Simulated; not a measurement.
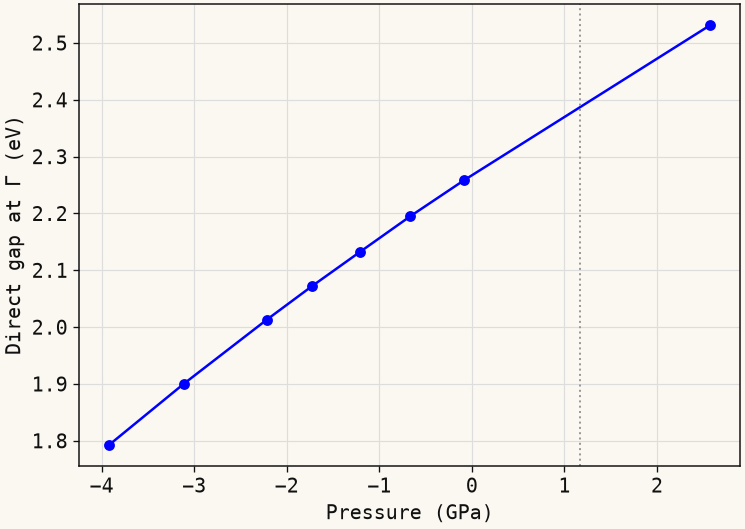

Direct gap at Γ. One run is left out (dotted line).

System: Sr$_{2}$NCl, space group R-3m, 4 atoms in the primitive cell. The cell is scaled at fixed shape and fractional positions. At 22.81 Å³/atom, a = 3.889 Å, c = 20.898 Å (hexagonal axes). Method: PBEsol, built-in PAW set, no spin polarisation, no spin-orbit coupling, 9×9×9 k mesh, 420 eV cutoff, Fermi-Dirac smearing of 0.02 eV.

| pressure | Γ (eV) | volume (Å³/atom) |
| --- | --- | --- |
| −3.9 GPa | 1.79 | 24.17 |
| −3.1 GPa | 1.90 | 23.72 |
| −2.2 GPa | 2.01 | 23.26 |
| −1.7 GPa | 2.07 | 23.03 |
| −1.2 GPa | 2.13 | 22.81 |
| −0.7 GPa | 2.20 | 22.58 |
| −0.1 GPa | 2.26 | 22.35 |
| 2.6 GPa | 2.53 | 21.44 |

### Fill in the row for 1.2 GPa.

A fit through the other points gives 2.39 eV at Γ (a parabola). The run itself gives 2.39 eV, within 0.01 eV of the estimate.

### What is the pressure coefficient?

A straight line through the points has a slope of +113 at Γ (meV per GPa).

The smallest gap over all k points computed is 1.67, 1.76, 1.84, 1.84, 1.83, 1.82, 1.81, 1.78 and 1.75 eV in turn; it lies up to 0.78 eV under the lowest value plotted. The PAW data sets were made with another functional. LDA, GGA and most meta-GGA functionals understate gaps. A mesh with an odd division misses points of the zone boundary, where a smaller gap can lie.

Timing: 9 timed runs behind this (inputs of 4 atoms) needed 5.1 to 37 s of wall time each (median 9.1 s), on one thread of various Arm Neoverse and Intel Xeon processors. Launch command: `dft run input.yaml --threads 1 --pin off --max-ram 4096MiB --backend cpu --events-out ev --progress --plain --runs-dir out`. The hosts were shared with other jobs. The program was a development build.
